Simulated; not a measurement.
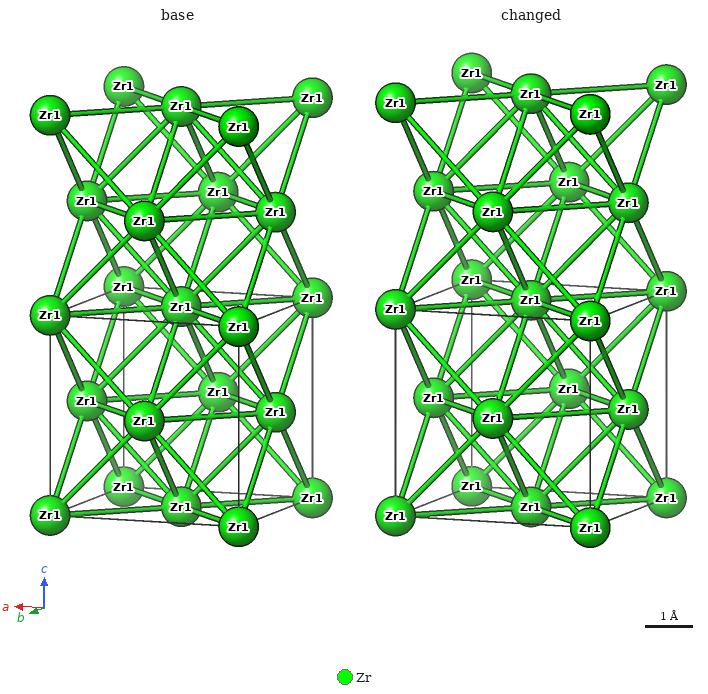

Left: a symmetric starting cell of Zr (made from another compound by putting Zr in place of Mo). Right: the same structure after one change, at the same scale. Style: ball-and-stick. Shown: the conventional cell (4 times the calculation's cell), repeated 1 × 1 × 2 with one cell outlined, from a free direction. Lengths and directions refer to the drawn axes.

Level of theory: DFT PBEsol, scalar-relativistic, plane waves, PAW. (plane-wave cutoff 420 eV; k-point mesh 16 × 16 × 16; occupations gaussian; smearing width 0.1 eV; no spin polarisation)

> Which change leads from the left to the right?

All lengths are scaled by +3.3 % (volume +10.1 %), the atoms keeping their fractional coordinates. No relaxation follows. The starting cell wasn't computed here and needn't be at equilibrium, so the pressure needn't be due to the change alone.

> And its effect?

The pressure is −2.4 GPa (not all of it need come from the change, since the unchanged cell can be under pressure at this level too). All forces vanish by symmetry. Among the bonded contacts that change: Zr–Zr 3.083 → 3.184 Å. The space group stays Fm-3m (No. 225).

Timing: the PBEsol single point behind this needed 1.9 s (wall time) on one thread (processor not recorded). Command: `dft run input.yaml --threads 1 --pin off --max-ram 1331MiB --backend cpu --events-out ev --progress --plain --runs-dir out`. The program was a development build.
